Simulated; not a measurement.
**Band-structure calculation, with input and output: WTe$_{2}$ (part 2 of 2)**

The same run, continued: WTe$_{2}$ (6 atoms in the cell); DFT, HSE06, plane waves, PAW, no spin polarisation; cutoff 420 eV, 6×6×2 k-mesh, fixed occupations. The structure derives from a Materials Project entry. The geometry comes from this level: r2scan-rvv10 (a point of a series of strains). It belongs to a series of runs on one base structure; here: uniaxial_z strain +1.9%.

Geometry of the input (Å; fractional positions):
```
3.5390  0.0000  0.0000
-1.7695  3.0649  0.0000
0.0000  0.0000  14.4781
Te 0.3333  0.6667  0.3744
Te 0.6667  0.3333  0.6256
Te 0.6667  0.3333  0.8745
Te 0.3333  0.6667  0.1255
W  0.3333  0.6667  0.7500
W  0.6667  0.3333  0.2500
```

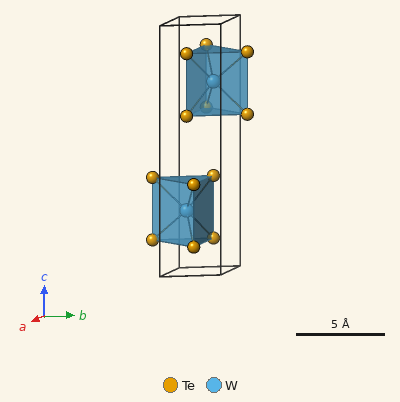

Fig. 1: The input geometry (polyhedral view of the cell of the calculation, seen slightly off an axis; polyhedra are completed across the faces of the cell).

### Log, continued
```
SCF iter   1: F=—  HF=-48709.563964 eV  |F-HF|=—  |Δ(HF+E_count)|=         —  Δρ=5.79e-3  dr2=1.03e-1  ethr=1.03e-7  ⟨swp⟩=7.9  Hψ=4307  notcnv=0
preconditioner: auto → none  [insulator: Δε(μ)=1.341 eV  Ē_g=7.782 eV  n_scr=52 (ndim 8)  ℏωp=17.8 eV  f_vac=0.039]
SCF iter   2: F=—  HF=-48709.542138 eV  |F-HF|=—  |Δ(HF+E_count)|=   2.18e-2  Δρ=1.74e-3  dr2=7.29e-3  ethr=1.03e-7  ⟨swp⟩=5.6  Hψ=3188  notcnv=0
SCF iter   3: F=—  HF=-48709.557206 eV  |F-HF|=—  |Δ(HF+E_count)|=   1.51e-2  Δρ=1.16e-3  dr2=1.82e-3  ethr=1.03e-7  ⟨swp⟩=5.0  Hψ=3058  notcnv=0
SCF iter   4: F=—  HF=-48709.556752 eV  |F-HF|=—  |Δ(HF+E_count)|=   4.54e-4  Δρ=3.05e-4  dr2=1.93e-4  ethr=1.03e-7  ⟨swp⟩=4.0  Hψ=2489  notcnv=0
SCF iter   5: F=—  HF=-48709.557381 eV  |F-HF|=—  |Δ(HF+E_count)|=   6.29e-4  Δρ=1.58e-4  dr2=1.56e-4  ethr=1.03e-7  ⟨swp⟩=4.0  Hψ=1988  notcnv=0
SCF iter   6: F=-48709.557352 eV  HF=-48709.557356 eV  |F-HF|=4.06e-6  |Δ(HF+E_count)|=   2.55e-5  Δρ=3.38e-5  dr2=7.66e-6  ethr=1.03e-7  ⟨swp⟩=3.0  Hψ=1681  notcnv=0
SCF 2 stopped early in 6 iterations: F = -48709.557352 eV  dr2 = 7.66e-6
  Residual-converged pass: ⟨swp⟩=4.4  Hψ=2416  notcnv=0  max |occ|·‖R‖ = 6.5e-6 eV (tolerance 6.7e-6 eV)  dr2=7.31e-6  dr2_onsite=2.16e-7  max |Δocc| = 0.0e0
  greatest PAW one-centre occupation: 0.998 electrons in one spin orbital (limit 2), on the W atom at site 5 (counted from 0), in its partial waves of l = 0
hybrid outer 1: dexx = +1.988e-2 eV, tail = 2.38e-4 eV
Exchange kernel: α = 0.2500, screened, ω = 0.2079 Å⁻¹, Wigner–Seitz truncation, v(0) = 1046.1574 eV·Å³, q-mesh 6×6×2, nearest image of the exchange supercell L = 21.23 Å, pair-density grid 18×18×64, without the augmentation charges, whose exchange is taken in its separable form by FFT convolution over the k-point mesh (sized by the pseudopotential files, 24×24×100 at the most), smooth part of the exact exchange by density-matrix convolution
Frozen-core exchange: fock
SCF iter   1: F=—  HF=-48709.557503 eV  |F-HF|=—  |Δ(HF+E_count)|=         —  Δρ=7.52e-5  dr2=2.00e-5  ethr=1.29e-6  ⟨swp⟩=2.2  Hψ=1585  notcnv=0
preconditioner: auto → none  [insulator: Δε(μ)=1.392 eV  Ē_g=7.729 eV  n_scr=52 (ndim 8)  ℏωp=17.8 eV  f_vac=0.041]
SCF iter   2: F=—  HF=-48709.557500 eV  |F-HF|=—  |Δ(HF+E_count)|=   3.03e-6  Δρ=2.95e-5  dr2=3.60e-6  ethr=1.94e-8  ⟨swp⟩=3.1  Hψ=1901  notcnv=0
SCF iter   3: F=—  HF=-48709.557504 eV  |F-HF|=—  |Δ(HF+E_count)|=   3.53e-6  Δρ=1.97e-5  dr2=1.75e-6  ethr=3.21e-9  ⟨swp⟩=3.7  Hψ=1739  notcnv=0
SCF iter   4: F=—  HF=-48709.557504 eV  |F-HF|=—  |Δ(HF+E_count)|=   2.93e-7  Δρ=4.08e-6  dr2=6.33e-8  ethr=1.78e-9  ⟨swp⟩=3.0  Hψ=1664  notcnv=0
SCF iter   5: F=—  HF=-48709.557504 eV  |F-HF|=—  |Δ(HF+E_count)|=   3.03e-7  Δρ=3.57e-6  dr2=8.53e-8  ethr=3.25e-11  ⟨swp⟩=5.1  Hψ=2323  notcnv=0
SCF iter   6: F=—  HF=-48709.557504 eV  |F-HF|=—  |Δ(HF+E_count)|=   1.45e-8  Δρ=3.06e-7  dr2=4.26e-9  ethr=3.25e-11  ⟨swp⟩=3.1  Hψ=1769  notcnv=0
SCF iter   7: F=—  HF=-48709.557504 eV  |F-HF|=—  |Δ(HF+E_count)|=   2.38e-8  Δρ=7.49e-7  dr2=2.71e-9  ethr=2.29e-12 (applied; sched 1.00e-12)  ⟨swp⟩=5.6  Hψ=2052  notcnv=0
SCF iter   8: F=-48709.557504 eV  HF=-48709.557504 eV  |F-HF|=5.82e-11  |Δ(HF+E_count)|=  4.22e-10  Δρ=1.08e-7  dr2=6.04e-10  ethr=1.88e-12 (applied; sched 1.00e-12)  ⟨swp⟩=3.0  Hψ=1757  notcnv=0
SCF 3 converged in 8 iterations: F = -48709.557504 eV  dr2 = 6.04e-10
  Residual-converged pass: ⟨swp⟩=3.0  Hψ=1683  notcnv=0  max |occ|·‖R‖ = 7.6e-7 eV (tolerance 7.7e-7 eV)  dr2=6.11e-10  dr2_onsite=1.77e-12  max |Δocc| = 0.0e0
hybrid outer 2: dexx = +5.784e-6 eV, tail = 4.04e-8 eV, Δε = 2.89e-3 eV (about 7.21e-5 eV left of the loop's levels), ΔF = 3.23e-3 eV/Å (tail 6.64e-4)
NSCF: frozen V_eff on 7 k-points
hybrid SCF converged: 2 outer / 14 inner (+5 warm-up), last move |dexx| = 5.78e-6 eV, tail = 4.04e-8 eV
Stability not checked: this state was not tested for a lower state beside it, because the functional holds exact exchange (a hybrid, or Hartree-Fock), whose exchange loop this test does not read (fock_operator; see scf.lower_state_search)
Free energy (F): -48709.557504 eV
Frozen-core exchange: fock
Harris-Foulkes:  -48709.557504 eV  (|F-HF|=5.82e-11)
Internal energy: -48709.557504 eV  (E = F + TS)
E sigma→0 (E₀):  -48709.557504 eV
Fermi energy:    11.854526 eV
--- Per-component energies (eV) ---
  E_band       = -1468.721310
  E_kinetic    = 1621.744428
  E_local      = -7651.736588  (includes V_loc(G=0)·N_el)
  E_nonlocal   = -1240.489990
  E_hartree    = 4330.880641
  E_xc         = -825.707110
  E_vxc        = -714.879678  (∫ρ·V_xc dr)
  E_exx        = -262.107364  (= α·E_x^exact, valence–valence)
  E_paw        = -35739.005840  (= ΣΔE_a)
  E_vpaw       = -1620.905849  (= ΣTr[D̂ρ^β])
  E_aug_tail   = -0.000819  (compensation charges beyond the density's cutoff)
  E_ewald      = -8936.566346
  E_core_change = -6.568514  (= ΣΔE_core)
  E_smearing   = -0.000000  (= −TS)
  E_closure    = -0.000001  (closes the sum)
  Σ components = -48709.557504   (vs F -48709.557504, Δ=-1.46e-11)
--- Forces (eV/Å), atoms counted from 1 ---
  atom   1  Te     0.00000000     0.00000000    -0.23094417
  atom   2  Te    -0.00000000    -0.00000000     0.23094417
  atom   3  Te     0.00000000    -0.00000000    -0.23094417
  atom   4  Te     0.00000000     0.00000000     0.23094417
  atom   5  W      0.00000000     0.00000000     0.00000000
  atom   6  W      0.00000000    -0.00000000    -0.00000000
  max |Σ_I F_I| component: 2.78e-17 eV/Å
--- Stress (GPa, compression-positive) ---
       -1.349440       0.000000       0.000000
        0.000000      -1.349440       0.000000
        0.000000       0.000000      -1.034366
  P = ⅓ Tr σ = -1.2444 GPa (-12.444 kbar)
--- Band table (eV; the first three rows and the last of 14) ---
  k-point 0: bands = ["-66.0337", "-66.0337", "-28.9049", "-28.9049", "-28.8583", "-28.8583", "-28.8583", "-28.8583", "-27.4149", "-27.4149", "-27.4147", "-27.4147", "-27.4004", "-27.4004", "-27.4004", "-27.4004", "-27.3458", "-27.3458", "-27.3451", "-27.3451", "-27.3348", "-27.3339", "-27.3291", "-27.3291", "-27.3285", "-27.3285", "-27.3240", "-27.3231", "-2.8268", "-2.6352", "-1.5550", "-1.1980", "4.8712", "5.9256", "8.4067", "9.5551", "9.5551", "9.5672", "9.5672", "10.6462", "10.6462", "10.6762", "10.6762", "10.7530", "10.8009", "11.7428", "15.3742", "15.3742", "15.4512", "15.4512", "15.6362"]
  k-point 1: bands = ["-66.0337", "-66.0337", "-28.9049", "-28.9049", "-28.8583", "-28.8583", "-28.8583", "-28.8583", "-27.4148", "-27.4148", "-27.4148", "-27.4148", "-27.4004", "-27.4004", "-27.4004", "-27.4004", "-27.3455", "-27.3455", "-27.3455", "-27.3455", "-27.3344", "-27.3344", "-27.3288", "-27.3288", "-27.3288", "-27.3288", "-27.3235", "-27.3235", "-2.7417", "-2.7417", "-1.3685", "-1.3685", "5.3155", "5.3155", "9.3734", "9.3734", "9.5610", "9.5610", "9.5610", "9.5610", "10.6613", "10.6613", "10.6613", "10.6613", "11.5509", "11.5509", "15.4001", "15.4001", "15.4001", "15.4001", "15.7441"]
  k-point 2: bands = ["-66.0324", "-66.0324", "-28.9109", "-28.9108", "-28.8915", "-28.8915", "-28.8687", "-28.8687", "-27.4093", "-27.4092", "-27.4089", "-27.4088", "-27.4038", "-27.4037", "-27.3974", "-27.3973", "-27.3465", "-27.3457", "-27.3400", "-27.3393", "-27.3376", "-27.3369", "-27.3273", "-27.3264", "-27.3262", "-27.3255", "-27.3210", "-27.3202", "-2.3808", "-2.1901", "-1.2574", "-0.9284", "5.3811", "6.4179", "8.1654", "8.4866", "8.5392", "9.2936", "9.9132", "9.9452", "10.0692", "10.1161", "10.2611", "10.7812", "11.0610", "11.2847", "14.1661", "14.5896", "14.6162", "14.8684", "14.8782"]
  k-point 13: bands = ["-66.0277", "-66.0277", "-28.9704", "-28.9704", "-28.9409", "-28.9409", "-28.9302", "-28.9302", "-27.4031", "-27.4031", "-27.4011", "-27.4011", "-27.3986", "-27.3986", "-27.3854", "-27.3854", "-27.3526", "-27.3526", "-27.3524", "-27.3524", "-27.3151", "-27.3151", "-27.3145", "-27.3145", "-27.3106", "-27.3106", "-27.3071", "-27.3071", "0.0690", "0.0690", "0.3450", "0.3450", "6.0431", "6.0431", "6.3307", "6.3307", "7.1260", "7.1260", "7.7254", "7.7254", "8.3831", "8.3831", "9.4696", "9.4696", "11.7300", "11.7300", "13.2494", "13.2494", "14.2770", "14.2770", "15.2135"]
```

### File rho_z.tsv
```
# z_ang	rho[e/angstrom^3]
# format = dft-planar-average/11
# lattice	3.539013161	0.000000000	0.000000000
# lattice	-1.769506581	3.064875302	0.000000000
# lattice	0.000000000	0.000000000	14.478140803
# sites	6
# site	52	0.000000000	2.043250201	5.421402819
# site	52	1.769506581	1.021625101	9.056737984
# site	52	1.769506581	1.021625101	12.660473220
# site	52	0.000000000	2.043250201	1.817667583
# site	74	0.000000000	2.043250201	10.858605602
# site	74	1.769506581	1.021625101	3.619535201
0.000000	3.701926e-2
0.144781	3.983899e-2
0.289563	4.877387e-2
0.434344	6.465343e-2
0.579126	8.908943e-2
0.723907	1.237128e-1
0.868688	1.699897e-1
1.013470	2.320756e-1
1.158251	3.421912e-1
1.303033	5.468064e-1
1.447814	8.423062e-1
1.592595	1.151346e0
1.737377	1.360335e0
1.882158	1.383855e0
2.026940	1.215957e0
2.171721	9.346752e-1
2.316503	6.560813e-1
2.461284	4.693330e-1
2.606065	3.927366e-1
2.750847	3.953804e-1
2.895628	4.619729e-1
3.040410	5.932014e-1
3.185191	7.572285e-1
3.329972	8.945197e-1
3.474754	9.678465e-1
3.619535	9.872380e-1
3.764317	9.678465e-1
3.909098	8.945197e-1
4.053879	7.572285e-1
4.198661	5.932014e-1
4.343442	4.619729e-1
4.488224	3.953804e-1
4.633005	3.927366e-1
4.777786	4.693330e-1
4.922568	6.560813e-1
5.067349	9.346752e-1
5.212131	1.215957e0
5.356912	1.383855e0
5.501694	1.360335e0
5.646475	1.151346e0
5.791256	8.423062e-1
5.936038	5.468064e-1
6.080819	3.421912e-1
6.225601	2.320756e-1
6.370382	1.699897e-1
6.515163	1.237128e-1
6.659945	8.908943e-2
6.804726	6.465343e-2
6.949508	4.877387e-2
7.094289	3.983899e-2
7.239070	3.701926e-2
7.383852	3.983899e-2
7.528633	4.877387e-2
7.673415	6.465343e-2
7.818196	8.908943e-2
7.962977	1.237128e-1
8.107759	1.699897e-1
8.252540	2.320756e-1
8.397322	3.421912e-1
8.542103	5.468064e-1
8.686884	8.423062e-1
8.831666	1.151346e0
8.976447	1.360335e0
9.121229	1.383855e0
9.266010	1.215957e0
9.410792	9.346752e-1
9.555573	6.560813e-1
9.700354	4.693330e-1
9.845136	3.927366e-1
9.989917	3.953804e-1
10.134699	4.619729e-1
10.279480	5.932014e-1
10.424261	7.572285e-1
10.569043	8.945197e-1
10.713824	9.678465e-1
10.858606	9.872380e-1
11.003387	9.678465e-1
11.148168	8.945197e-1
11.292950	7.572285e-1
11.437731	5.932014e-1
11.582513	4.619729e-1
11.727294	3.953804e-1
11.872075	3.927366e-1
12.016857	4.693330e-1
12.161638	6.560813e-1
12.306420	9.346752e-1
12.451201	1.215957e0
12.595982	1.383855e0
12.740764	1.360335e0
12.885545	1.151346e0
13.030327	8.423062e-1
13.175108	5.468064e-1
13.319890	3.421912e-1
13.464671	2.320756e-1
13.609452	1.699897e-1
13.754234	1.237128e-1
13.899015	8.908943e-2
14.043797	6.465343e-2
14.188578	4.877387e-2
14.333359	3.983899e-2
```

### File v_z.tsv
```
# z_ang	v_es[eV]	v_tot[eV]
# format = dft-planar-average/11
# xc	hse06
# density_cutoff_ev	1680
# datasets	Te=:simpson_from_first_knot:soft:fock:shift=0	W=:simpson_from_first_knot:soft:fock:shift=0
# lattice	3.539013161	0.000000000	0.000000000
# lattice	-1.769506581	3.064875302	0.000000000
# lattice	0.000000000	0.000000000	14.478140803
# sites	6
# site	52	0.000000000	2.043250201	5.421402819
# site	52	1.769506581	1.021625101	9.056737984
# site	52	1.769506581	1.021625101	12.660473220
# site	52	0.000000000	2.043250201	1.817667583
# site	74	0.000000000	2.043250201	10.858605602
# site	74	1.769506581	1.021625101	3.619535201
0.000000	1.605090e1	1.141808e1
0.144781	1.597984e1	1.126263e1
0.289563	1.575582e1	1.079669e1
0.434344	1.534392e1	1.003686e1
0.579126	1.468535e1	8.932619e0
0.723907	1.361924e1	7.322907e0
0.868688	1.192585e1	5.028318e0
1.013470	1.006504e1	2.557906e0
1.158251	8.887229e0	7.718624e-1
1.303033	8.826234e0	1.111105e-1
1.447814	9.768377e0	5.308923e-1
1.592595	1.115115e1	1.519020e0
1.737377	1.217297e1	2.284001e0
1.882158	1.218614e1	2.165370e0
2.026940	1.110937e1	1.073105e0
2.171721	9.451136e0	-4.863243e-1
2.316503	7.935567e0	-1.809734e0
2.461284	7.070419e0	-2.445241e0
2.606065	6.895291e0	-2.464596e0
2.750847	6.790160e0	-2.576296e0
2.895628	5.905121e0	-3.641468e0
3.040410	4.070390e0	-5.811074e0
3.185191	1.926334e0	-8.359712e0
3.329972	5.076545e-2	-1.059537e1
3.474754	-1.216269e0	-1.210169e1
3.619535	-1.660432e0	-1.262882e1
3.764317	-1.216269e0	-1.210169e1
3.909098	5.076545e-2	-1.059537e1
4.053879	1.926334e0	-8.359712e0
4.198661	4.070390e0	-5.811074e0
4.343442	5.905121e0	-3.641468e0
4.488224	6.790160e0	-2.576296e0
4.633005	6.895291e0	-2.464596e0
4.777786	7.070419e0	-2.445241e0
4.922568	7.935567e0	-1.809734e0
5.067349	9.451136e0	-4.863243e-1
5.212131	1.110937e1	1.073105e0
5.356912	1.218614e1	2.165370e0
5.501694	1.217297e1	2.284001e0
5.646475	1.115115e1	1.519020e0
5.791256	9.768377e0	5.308923e-1
5.936038	8.826234e0	1.111105e-1
6.080819	8.887229e0	7.718624e-1
6.225601	1.006504e1	2.557906e0
6.370382	1.192585e1	5.028318e0
6.515163	1.361924e1	7.322907e0
6.659945	1.468535e1	8.932619e0
6.804726	1.534392e1	1.003686e1
6.949508	1.575582e1	1.079669e1
7.094289	1.597984e1	1.126263e1
7.239070	1.605090e1	1.141808e1
7.383852	1.597984e1	1.126263e1
7.528633	1.575582e1	1.079669e1
7.673415	1.534392e1	1.003686e1
7.818196	1.468535e1	8.932619e0
7.962977	1.361924e1	7.322907e0
8.107759	1.192585e1	5.028318e0
8.252540	1.006504e1	2.557906e0
8.397322	8.887229e0	7.718624e-1
8.542103	8.826234e0	1.111105e-1
8.686884	9.768377e0	5.308923e-1
8.831666	1.115115e1	1.519020e0
8.976447	1.217297e1	2.284001e0
9.121229	1.218614e1	2.165370e0
9.266010	1.110937e1	1.073105e0
9.410792	9.451136e0	-4.863243e-1
9.555573	7.935567e0	-1.809734e0
9.700354	7.070419e0	-2.445241e0
9.845136	6.895291e0	-2.464596e0
9.989917	6.790160e0	-2.576296e0
10.134699	5.905121e0	-3.641468e0
10.279480	4.070390e0	-5.811074e0
10.424261	1.926334e0	-8.359712e0
10.569043	5.076545e-2	-1.059537e1
10.713824	-1.216269e0	-1.210169e1
10.858606	-1.660432e0	-1.262882e1
11.003387	-1.216269e0	-1.210169e1
11.148168	5.076545e-2	-1.059537e1
11.292950	1.926334e0	-8.359712e0
11.437731	4.070390e0	-5.811074e0
11.582513	5.905121e0	-3.641468e0
11.727294	6.790160e0	-2.576296e0
11.872075	6.895291e0	-2.464596e0
12.016857	7.070419e0	-2.445241e0
12.161638	7.935567e0	-1.809734e0
12.306420	9.451136e0	-4.863243e-1
12.451201	1.110937e1	1.073105e0
12.595982	1.218614e1	2.165370e0
12.740764	1.217297e1	2.284001e0
12.885545	1.115115e1	1.519020e0
13.030327	9.768377e0	5.308923e-1
13.175108	8.826234e0	1.111105e-1
13.319890	8.887229e0	7.718624e-1
13.464671	1.006504e1	2.557906e0
13.609452	1.192585e1	5.028318e0
13.754234	1.361924e1	7.322907e0
13.899015	1.468535e1	8.932619e0
14.043797	1.534392e1	1.003686e1
14.188578	1.575582e1	1.079669e1
14.333359	1.597984e1	1.126263e1
```

### Key numbers

| quantity | value |
| --- | --- |
| outcome | converged |
| space group (tolerance 0.01 Å) | P6₃/mmc (194) |
| electrons treated | 92 |
| free energy | −48709.5575 eV |
| Fermi energy | 11.855 eV |
| gap on the k-point mesh | 1.39 eV |
| pressure | −1.24 GPa |
| largest force (length of the vector) | 0.231 eV/Å |
| hardware | 4 threads of Intel Xeon @ 2.50GHz (Skylake/Cascade Lake), 32 GiB of memory available, shared host |
| wall time | 3.3 min (CPU time 12 min) |
| peak memory | 3.3 GiB |

### Remarks

Warnings of the run: the exchange loop's threshold is looser than advised for the stress; the SCF threshold is looser than advised for the printed stress; the structure was made exactly symmetric. Spin–orbit coupling is left out, which matters for W.
